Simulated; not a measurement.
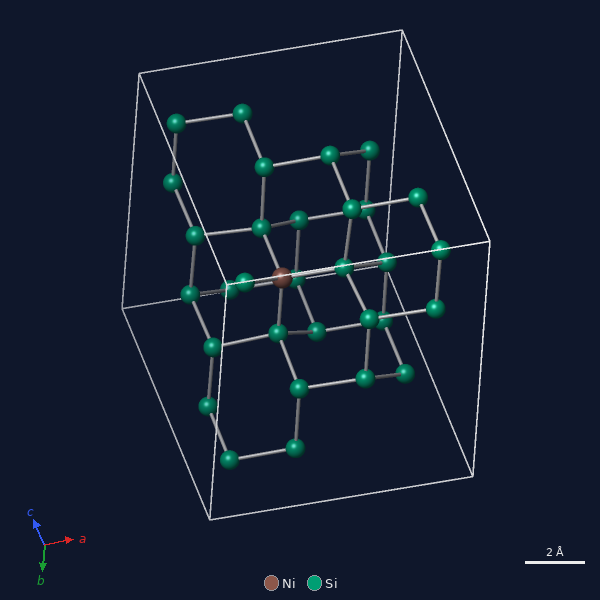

We look at a ball-and-stick model of the crystal from a general direction. The supercell is outlined; an atom on or near a face, edge or corner is repeated at each equivalent position. The host is Si, in a cell of 32 sites, and the cell carries a charge of -1.

### What defect is present?

Nickel on a silicon site (a substitutional impurity). It is bonded to four Si in a tetrahedral arrangement at about 2.2 Å.

Electronic-structure method: unnamed code, DFT PBEsol, scalar-relativistic, plane waves, PAW. Parameters: plane waves up to 420 eV, a 3×3×3 k-point grid, Gaussian smearing of 0.02 eV, collinear spins.

### Is there a net moment in the defective cell?

Yes, a net moment of 1.7 μB per cell in this solution, though bands are partly filled on the k-mesh, so it needn't be a moment of the defect.

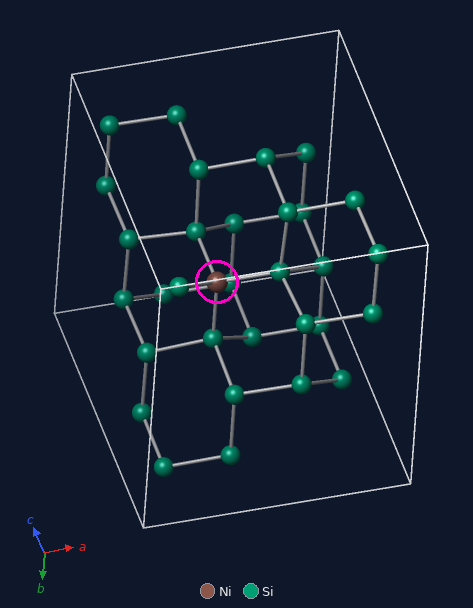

The same cell with a ring at the defect's site.

The atoms were relaxed in the host's cell with DFT PBEsol, scalar-relativistic, plane waves, PAW.

Run time: the PBEsol relaxation behind this (32 atoms in its input) took 1.9 min (wall time) on 4 threads of Arm Neoverse V2, with a peak memory of 1.8 GiB. Command: `dft run input.yaml --threads 4 --pin off --max-ram 6144MiB --backend cpu --events-out ev --progress --plain --runs-dir out`. The machine was shared with other jobs. The program was a development build.
